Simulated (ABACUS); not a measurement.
# Run report: Nd, geometry relaxation (part 2 of 2)

The same run, continued: Nd (Im-3m, 1 atom in the cell); Kohn-Sham DFT of a periodic cell, PBE, PseudoDojo NC SR 0.4.1 PBE standard, lanthanides 3+ (f in core), no spin polarisation (ABACUS 3.10.1); cutoff 666.68 eV, 7×7×7 k-mesh, fermi-dirac of 0.05 eV. The structure derives from a Materials Project entry.

Geometry of the input (Å; fractional positions):
```
-2.0755  2.0755  2.0755
2.0755  -2.0755  2.0755
2.0755  2.0755  -2.0755
Nd 0.0000  0.0000  0.0000
```

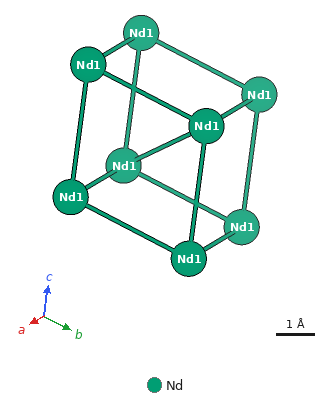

Fig. 1: The geometry at step 1 of the log (ball-and-stick view of the cell of the calculation, seen slightly off an axis; atoms are numbered from 1 in the order of the input).

## Log, continued
```
----------------------------------------------------------
     Energy           Rydberg                 eV
----------------------------------------------------------
 E_KohnSham     -76.4340668644       -1039.9388306692
 E_Harris       -76.4337687121       -1039.9347740980
 E_Fermi        0.7715198171         10.4970656323
----------------------------------------------------------

 PW ALGORITHM --------------- ION=   1  ELEC=   5--------------------------------

 Density error is 2.03889461214e-09
                          Error Threshold = 1.48319157419e-10
----------------------------------------------------------
     Energy           Rydberg                 eV
----------------------------------------------------------
 E_KohnSham     -76.4340668849       -1039.9388309478
 E_KS(sigma->0) -76.4331990489       -1039.9270234331
 E_Harris       -76.4339802078       -1039.9376516449
 E_band         -5.7479057166        -78.2042693126
 E_one_elec     -10.6786198225       -145.2900763620
 E_Hartree      9.0490952458         123.1192570880
 E_xc           -18.6657086820       -253.9599952838
 E_Ewald        -56.1370979541       -763.7844013605
 E_entropy(-TS) -0.0017356720        -0.0236150295
 E_descf        0.0000000000         0.0000000000
 E_exx          0.0000000000         0.0000000000
 E_Fermi        0.7715272772         10.4971671318
----------------------------------------------------------

 charge density convergence is achieved
 final etot is -1039.9388309 eV
 EFERMI = 10.497167132 eV

 STATE ENERGY(eV) AND OCCUPATIONS    NSPIN == 1
[... levels at 5 further k points ...]

------------------------------------------------------------------------------------------
 TOTAL-FORCE (eV/Angstrom)
------------------------------------------------------------------------------------------
                       Nd1         0.0000000000         0.0000000000         0.0000000000
------------------------------------------------------------------------------------------

----------------------------------------------------------------
 TOTAL-STRESS (KBAR)
----------------------------------------------------------------
        -7.6778597526         0.0000000000         0.0000000000
         0.0000000000        -7.6778597526        -0.0000000000
        -0.0000000000        -0.0000000000        -7.6778597526
----------------------------------------------------------------
 TOTAL-PRESSURE: -7.677860 KBAR

 Largest gradient in force is 0.000000 eV/A.
 Threshold is 0.020000 eV/A.

 Largest gradient in stress is 7.677860 kbar.
 Threshold is 1.000000 kbar.

 Relaxation is not converged yet!
DIRECT COORDINATES
    atom                   x                   y                   z     mag                  vx                  vy                  vz
taud_Nd1            0.0000000000        0.0000000000        0.0000000000  0.0000        0.0000000000        0.0000000000        0.0000000000

                          Volume (Bohr^3) = 235.176555
                             Volume (A^3) = 34.849528

 Lattice vectors: (Cartesian coordinate: in unit of a_0)
            -2.057686           +2.057686           +2.057686
            +2.057686           -2.057686           +2.057686
            +2.057686           +2.057686           -2.057686
 Reciprocal vectors: (Cartesian coordinate: in unit of 2 pi/a_0)
            +0.000000           +0.242991           +0.242991
            +0.242991           +0.000000           +0.242991
            +0.242991           +0.242991           +0.000000

 -------------------------------------------
 STEP OF RELAXATION : 2
 -------------------------------------------

[... set-up of the moved cell ...]

 PW ALGORITHM --------------- ION=   2  ELEC=   1--------------------------------
 Notice: Threshold on eigenvalues was too large.
 hsover_error=0.110000 > DRHO=0.000011
 Origin diag ethr = 0.010000
 New diag ethr = 0.000000

 Density error is 0.000006433803
                          Error Threshold = 0.000000103068
----------------------------------------------------------
     Energy           Rydberg                 eV
----------------------------------------------------------
 E_KohnSham     -76.4342158171       -1039.9408572737
 E_Harris       -76.4350673763       -1039.9524433319
 E_Fermi        0.7947240861         10.8127759083
----------------------------------------------------------

[... 2 further cycles ...]
 PW ALGORITHM --------------- ION=   2  ELEC=   4--------------------------------

 Density error is 0.000000000147
                          Error Threshold = 0.000000000107
----------------------------------------------------------
     Energy           Rydberg                 eV
----------------------------------------------------------
 E_KohnSham     -76.4342161794       -1039.9408622037
 E_KS(sigma->0) -76.4333352094       -1039.9288759913
 E_Harris       -76.4341873241       -1039.9404696068
 E_band         -5.4609711575        -74.3003243560
 E_one_elec     -9.9850131405        -135.8530733162
 E_Hartree      8.8569965113         120.5056197201
 E_xc           -18.6821671928       -254.1839248114
 E_Ewald        -56.6222704173       -770.3855113715
 E_entropy(-TS) -0.0017619401        -0.0239724247
 E_descf        0.0000000000         0.0000000000
 E_exx          0.0000000000         0.0000000000
 E_Fermi        0.7947264967         10.8128087062
----------------------------------------------------------

 charge density convergence is achieved
 final etot is -1039.94086220366 eV
 EFERMI = 10.81280870622 eV

 STATE ENERGY(eV) AND OCCUPATIONS    NSPIN == 1
 1/5 kpoint (Cartesian) = 0.00000 0.00000 0.00000 (1433 pws)
       1     -27.194585       0.005831
       2      -7.766692       0.005831
       3      -7.766692       0.005831
       4      -7.766692       0.005831
       5       6.838874       0.005831
       6      12.273100       0.000000
       7      12.273100       0.000000
       8      12.273100       0.000000
       9      14.497004       0.000000
      10      14.497004       0.000000

 2/5 kpoint (Cartesian) = 0.03471 -0.03471 0.00000 (1417 pws)
       1     -27.170034       0.069971
       2      -7.981294       0.069971
       3      -7.831328       0.069971
       4      -7.768667       0.069971
       5       7.426922       0.069971
       6      11.874469       0.000000
       7      12.064558       0.000000
       8      12.903113       0.000000
       9      14.036829       0.000000
      10      14.503432       0.000000

 3/5 kpoint (Cartesian) = 0.06943 -0.06943 0.00000 (1394 pws)
       1     -27.114270       0.069971
       2      -8.431024       0.069971
       3      -7.972100       0.069971
       4      -7.773258       0.069971
       5       8.566096       0.069971
       6      11.155293       0.000074
       7      11.645661       0.000000
       8      14.243168       0.000000
       9      14.657535       0.000000
      10      14.707602       0.000000

 4/5 kpoint (Cartesian) = 0.10414 -0.10414 0.00000 (1392 pws)
       1     -27.068936       0.069971
       2      -8.765018       0.069971
       3      -8.080845       0.069971
       4      -7.777091       0.069971
       5       8.816801       0.069971
       6      10.687415       0.064702
       7      12.617382       0.000000
       8      14.577851       0.000000
       9      15.157876       0.000000
      10      16.913505       0.000000

 5/5 kpoint (Cartesian) = 0.03471 0.03471 -0.06943 (1399 pws)
       1     -27.129837       0.139942
       2      -8.288521       0.139942
       3      -7.913097       0.139942
       4      -7.817513       0.139942
       5       8.382653       0.139942
       6      11.411703       0.000001
       7      11.480300       0.000000
       8      13.745725       0.000000
       9      14.223602       0.000000
      10      14.905492       0.000000

------------------------------------------------------------------------------------------
 TOTAL-FORCE (eV/Angstrom)
------------------------------------------------------------------------------------------
                       Nd1         0.0000000000         0.0000000000         0.0000000000
------------------------------------------------------------------------------------------

----------------------------------------------------------------
 TOTAL-STRESS (KBAR)
----------------------------------------------------------------
         0.7484270681        -0.0000000000        -0.0000000000
        -0.0000000000         0.7484270681         0.0000000000
         0.0000000000         0.0000000000         0.7484270681
----------------------------------------------------------------
 TOTAL-PRESSURE: 0.748427 KBAR

 Largest gradient in force is 0.000000 eV/A.
 Threshold is 0.020000 eV/A.

 Largest gradient in stress is 0.748427 kbar.
 Threshold is 1.000000 kbar.

 Relaxation is converged!

 --------------------------------------------
 !FINAL_ETOT_IS -1039.9408622036644374 eV
 --------------------------------------------
```

## Standard output
```
ABACUS v3.10.1

Local thread limit: 48
               Atomic-orbital Based Ab-initio Computation at UStc

%%%%%%%%%%%%%%%%%%%%%%%%%%%%%%%%%%%%%%%%%%%%%%%%%%%%%%%%%%%%%%%%%%%%%%%%%%%%%%%%%%%%%%%%%%%%%%%%%%%%%%%%%
 Warning: the number of valence electrons in pseudopotential > 6 for Nd: [Xe] 4f4 6s2
 Pseudopotentials with additional electrons can yield (more) accurate outcomes, but may be less efficient.
 If you're confident that your chosen pseudopotential is appropriate, you can safely ignore this warning.
%%%%%%%%%%%%%%%%%%%%%%%%%%%%%%%%%%%%%%%%%%%%%%%%%%%%%%%%%%%%%%%%%%%%%%%%%%%%%%%%%%%%%%%%%%%%%%%%%%%%%%%%%

 UNIFORM GRID DIM        : 32 * 32 * 32
 UNIFORM GRID DIM(BIG)   : 32 * 32 * 32
 ---------------------------------------------------------
 Cell relaxation calculations
 ---------------------------------------------------------
 SPIN    KPOINTS         PROCESSORS  THREADS
 1       20              4           4
 ---------------------------------------------------------
 Use plane wave basis
 ---------------------------------------------------------
 ELEMENT NATOM       XC
 Nd      1
 ---------------------------------------------------------
 Initial plane wave basis and FFT box
 ---------------------------------------------------------
 -------------------------------------------
 STEP OF RELAXATION : 1
 -------------------------------------------
 START CHARGE      : atomic
 ITER       ETOT/eV          EDIFF/eV         DRHO
 DA1     -1.03993346e+03   0.00000000e+00   2.7277e-03
 DA2     -1.03993868e+03  -5.22220121e-03   1.0229e-04
 DA3     -1.03993882e+03  -1.44028890e-04   9.0739e-06
 DA4     -1.03993883e+03  -6.53607490e-06   1.6315e-08
 DA5     -1.03993883e+03  -2.78595028e-07   2.0389e-09
----------------------------------------------------------------
 TOTAL-STRESS (KBAR)
----------------------------------------------------------------
        -7.6778597526         0.0000000000         0.0000000000
         0.0000000000        -7.6778597526        -0.0000000000
        -0.0000000000        -0.0000000000        -7.6778597526
----------------------------------------------------------------
 TOTAL-PRESSURE: -7.677860 KBAR

 ETOT DIFF (eV)       : 0.000000
 LARGEST GRAD (eV/A)  : 0.000000
 -------------------------------------------
 STEP OF RELAXATION : 2
 -------------------------------------------
 ITER       ETOT/eV          EDIFF/eV         DRHO
 DA1     -1.03994086e+03   0.00000000e+00   6.4338e-06
 DA2     -1.03994086e+03  -4.51512556e-06   8.1133e-07
 DA3     -1.03994086e+03  -3.92667413e-07   1.1800e-08
 DA4     -1.03994086e+03  -2.22186541e-08   1.4676e-10
----------------------------------------------------------------
 TOTAL-STRESS (KBAR)
----------------------------------------------------------------
         0.7484270681        -0.0000000000        -0.0000000000
        -0.0000000000         0.7484270681         0.0000000000
         0.0000000000         0.0000000000         0.7484270681
----------------------------------------------------------------
 TOTAL-PRESSURE: 0.748427 KBAR

 ETOT DIFF (eV)       : -0.002031
 LARGEST GRAD (eV/A)  : 0.000000
```

## Trajectory as extended XYZ (Å, eV, eV/Å), 2 frames, from step=0 to step=1
```
1
Lattice="-2.0755 2.0755 2.0755 2.0755 -2.0755 2.0755 2.0755 2.0755 -2.0755" Properties=species:S:1:pos:R:3:forces:R:3 step=0 energy=-1039.93883 pressure_GPa=-0.77
Nd    0.0000    0.0000    0.0000    0.0000   0.0000   0.0000
1
Lattice="-2.0577 2.0577 2.0577 2.0577 -2.0577 2.0577 2.0577 2.0577 -2.0577" Properties=species:S:1:pos:R:3:forces:R:3 step=1 energy=-1039.94086 pressure_GPa=0.07
Nd    0.0000    0.0000    0.0000    0.0000   0.0000   0.0000
```

## Summary

- outcome: converged
- space group (tolerance 0.01 Å): Im-3m (229)
- electrons treated: 11
- free energy: −1039.9409 eV
- Fermi energy: 10.813 eV
- gap on the k-point mesh: none (metallic)
- pressure: 0.07 GPa
- final volume: 34.85 Å³
- largest force (length of the vector) at the end: under 0.001 eV/Å
- final cell: a = 3.564 Å, b = 3.564 Å, c = 3.564 Å, α = 109.47°, β = 109.47°, γ = 109.47°

Points of doubt noted for this run: f electrons in core.

Hardware used: 4 MPI ranks of AMD EPYC 7R13 (Zen 3). The host was shared with other jobs.
